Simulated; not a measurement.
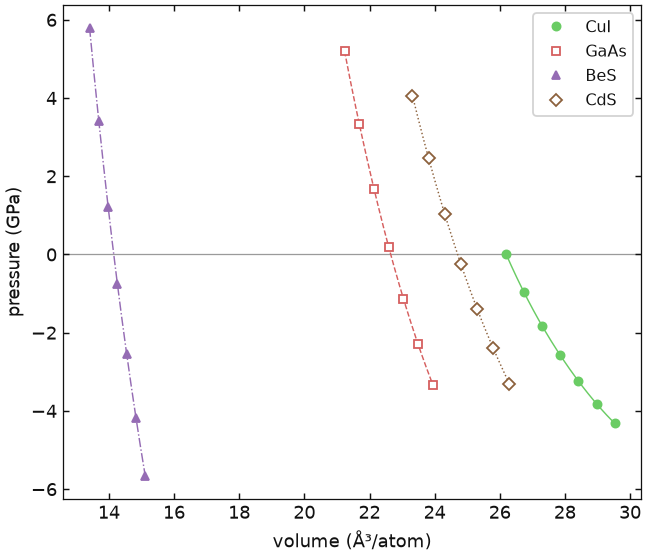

The picture above shows the pressure against volume, with one curve for each compound, for BeS, CdS, CuI and GaAs (all in space group F-43m (No. 216)).

Calculation: all-electron LAPW DFT, no spin polarisation; energies at scaled volumes of the given cell, shape and fractions fixed, counted from the fit's minimum, third-order Birch-Murnaghan fit. Level: PBEsol.

occupations Fermi–Dirac; smearing width 0.05 eV; potentials all electron LAPW, scalar relativistic.

Settings that differ: CuI: k mesh 8×8×8; GaAs: k mesh 8×8×8; BeS: k mesh 9×9×9; CdS: k mesh 8×8×8.

Order the curves by fitted equilibrium volume, smallest first.

BeS 14.148, GaAs 22.651, CdS 24.707, CuI 26.196 Å³/atom.

Order the curves by fitted bulk modulus, smallest first.

CuI 49.4, CdS 61.4, GaAs 68.9, BeS 97.1 GPa.

Note: the fit and the printed pressures may not fully agree, or the minimum may lie near the end of the range (CuI).

Time and hardware: 4 timed runs behind this (PBEsol equation of state; inputs of 2 atoms) needed 39 s to 2.8 min of wall time each, on one thread of various Arm Neoverse and Intel Xeon processors. The hosts were shared with other jobs. The program was a development build.
